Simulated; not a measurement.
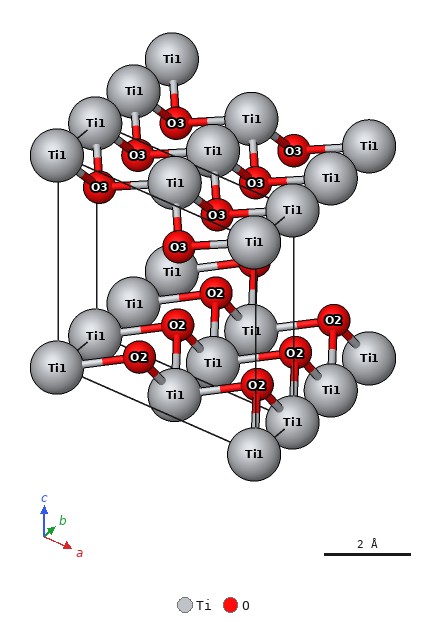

Figure 1. The structure (ball-and-stick view of the cell 2 times as large as that of the calculation, set on its symmetry axes, repeated 1 × 3 × 1, seen slightly off an axis; atoms are numbered from 1 in the order of the input).

# TiO$_{2}$: a failed or faulty run and its cure

System: TiO$_{2}$ (C2, 3 atoms in the cell).
Method of run A: DFT, PBE, dispersion d3bj, plane waves, PAW, PAW set soft_1, Ueff = 4 eV on Ti f.

The structure derives from a Materials Project entry. Text and figures count atoms from 1; the logs count them from 0 in places.

**The input, run A**
```yaml
crystal:
  lattice:
    - [1.4862023484, 0.8580593258, 4.8692561771]
    - [-1.4862023484, 0.8580593258, 4.8692561771]
    - [0.0, -1.716118652, 4.869256177]
  atoms:
    - { symbol: Ti, position: [0.0384569463, -0.0384569463, 0.0] }
    - { symbol: O, position: [0.542884796, 0.6579431528, 0.6004139744] }
    - { symbol: O, position: [0.3420568472, 0.457115204, 0.3995860256] }
basis:
  ecutwfc: 520.0
kpoints:
  mp_grid: { grid: [12, 12, 12] }
hamiltonian:
  xc: pbe
  pseudopotentials: { kind: paw, paw: { folder: soft_1 } }
  dispersion: d3bj
  hubbard: { sites: [{ species: Ti, l: f, u_eff: 4.0 }] }
scf:
  occupations: { method: gaussian, width: 0.05 }
  max_iter: 50
output:
  forces: true
  eigenvalues: true
  stress: true
```

Command:
```bash
dft run input.yaml --threads 1 --pin off --max-ram 2048MiB --backend cpu --events-out ev --progress --plain --runs-dir out
```

Hardware: 1 thread of Arm Neoverse N1, 98 GiB of memory available, shared host.

**Output (run A)**
```
Error: inconsistent input (hamiltonian.hubbard.sites[].l, hamiltonian.hubbard.sites[].shell): the file of Ti doesn't list 4f, and it can't be added: PBE doesn't bind the shell 4f of the free atom, whose level lies at +1.05 eV. Type an atom or ion with it (hamiltonian.pseudopotentials.projection_atoms), take another file or name another shell
```

Question: What went wrong, and how is the input to be mended?

Answer: This input holds a deliberate fault: a U on a shell that isn't there (`hamiltonian.hubbard`). The program refused the input: “inconsistent input (hamiltonian.hubbard.sites[].l, hamiltonian.hubbard.sites[].shell): the file of Ti doesn't list 4f, and it can't be added: PBE doesn't bind the shell 4f of the free atom, whose level lies at +1.05 eV …”

A run of the same system that converges differs from this input as follows (lines with − go, lines with + come):
```diff
-  hubbard: { sites: [{ species: Ti, l: f, u_eff: 4.0 }] }
-  max_iter: 50
```

**Output, shortened to warnings, some set-up lines, iterations and results (run B)**
```
Basis set: ecut = 520 eV, 1033 PW (Γ), FFT grids on a1−a3, a2−a3, a3, exchange–correlation on 48×48×80 points (8 copies of the dense FFT grid, shifted against one another)
Symmetry: 2 space group operations
k-points: 476 of 1728 (time reversal used)
Initial density: superposition of atomic densities (chi_scale 0.1, normalization cell, long waves kept (reshape's long-wave potential 0.07 eV rms))
[...]
SCF iter   1: F=—  HF=-3639.413134 eV  |F-HF|=—  |Δ(HF+E_count)|=         —  Δρ=6.26e-2  dr2=2.46e0  ethr=3.10e-3  ⟨swp⟩=6.3  Hψ=36250  notcnv=0
SCF iter   2: F=—  HF=-3638.848730 eV  |F-HF|=—  |Δ(HF+E_count)|=   5.64e-1  Δρ=5.01e-2  dr2=1.08e0  ethr=3.10e-3  ⟨swp⟩=3.6  Hψ=20134  notcnv=0
SCF iter   3: F=—  HF=-3638.824363 eV  |F-HF|=—  |Δ(HF+E_count)|=   2.44e-2  Δρ=5.04e-2  dr2=8.44e-1  ethr=3.10e-3  ⟨swp⟩=3.0  Hψ=14707  notcnv=0
SCF iter   4: F=—  HF=-3638.698336 eV  |F-HF|=—  |Δ(HF+E_count)|=   1.26e-1  Δρ=1.23e-2  dr2=2.11e-2  ethr=3.10e-3  ⟨swp⟩=2.0  Hψ=13321  notcnv=0
SCF iter   5: F=—  HF=-3638.708528 eV  |F-HF|=—  |Δ(HF+E_count)|=   1.02e-2  Δρ=3.35e-3  dr2=3.87e-3  ethr=8.80e-5  ⟨swp⟩=2.4  Hψ=12372  notcnv=0
SCF iter   6: F=—  HF=-3638.708302 eV  |F-HF|=—  |Δ(HF+E_count)|=   2.26e-4  Δρ=6.74e-4  dr2=1.80e-4  ethr=1.61e-5  ⟨swp⟩=2.0  Hψ=8582  notcnv=0
SCF iter   7: F=—  HF=-3638.708298 eV  |F-HF|=—  |Δ(HF+E_count)|=   3.88e-6  Δρ=1.21e-4  dr2=3.08e-6  ethr=7.50e-7  ⟨swp⟩=2.8  Hψ=13864  notcnv=0
SCF iter   8: F=—  HF=-3638.708281 eV  |F-HF|=—  |Δ(HF+E_count)|=   1.73e-5  Δρ=2.82e-5  dr2=2.93e-7  ethr=1.28e-8  ⟨swp⟩=2.2  Hψ=12387  notcnv=0
SCF iter   9: F=-3638.708281 eV  HF=-3638.708281 eV  |F-HF|=2.05e-8  |Δ(HF+E_count)|=   3.32e-8  Δρ=8.47e-6  dr2=2.58e-8  ethr=4.17e-10  ⟨swp⟩=5.6  Hψ=34187  notcnv=0
SCF 1 converged in 9 iterations: F = -3638.708281 eV  dr2 = 2.58e-8
SCF converged after 9 iterations
Free energy (F): -3638.708281 eV
Harris-Foulkes:  -3638.708281 eV  (|F-HF|=2.05e-8)
Internal energy: -3638.708281 eV  (E = F + TS)
E sigma→0 (E₀):  -3638.708281 eV
Fermi energy:    7.215522 eV
--- Per-component energies (eV) ---
  E_band       = -261.561563
  E_kinetic    = 619.467416
  E_local      = -2303.000821  (includes V_loc(G=0)·N_el)
  E_nonlocal   = 163.414129
  E_hartree    = 923.535699
  E_xc         = -260.758457
  E_vxc        = -330.004104  (∫ρ·V_xc dr)
  E_paw        = -1366.320777  (= ΣΔE_a)
  E_vpaw       = -258.505847  (= ΣTr[D̂ρ^β])
  E_aug_tail   = 0.000383  (compensation charges beyond the density's cutoff)
  E_ewald      = -1414.446213
  E_disp       = -0.599641  (pairwise vdW)
  E_smearing   = -0.000000  (= −TS)
  E_closure    = 0.000000  (closes the sum)
  Σ components = -3638.708281   (vs F -3638.708281, Δ=0.00e0)
--- Forces (eV/Å), atoms counted from 1 ---
  atom   1  Ti    -2.11549527     0.00000000     0.00000000
  atom   2  O      1.05772663     0.72849443    -0.83554515
  atom   3  O      1.05772663    -0.72849443     0.83554515
  max |Σ_I F_I| component: 4.20e-5 eV/Å
--- Stress (GPa, compression-positive) ---
       13.291874      -0.000000      -0.000000
       -0.000000       7.695065      -6.030268
       -0.000000      -6.030268       6.916786
  P = ⅓ Tr σ = 9.3012 GPa (93.012 kbar)
```

**The two runs side by side**

| quantity | run A | run B |
| --- | --- | --- |
| outcome | refused | converged |
| free energy per atom (eV) | – | −1212.9028 |
| gap on the mesh (eV) | – | 3.02 |
| pressure (GPa) | – | 9.30 |
| volume per atom (Å³) | – | 12.42 |
| largest force (eV/Å) | – | 2.115 |
| SCF iterations | – | 9 |
| irreducible k-points | – | 476 |
| plane waves at Γ | – | 1033 |
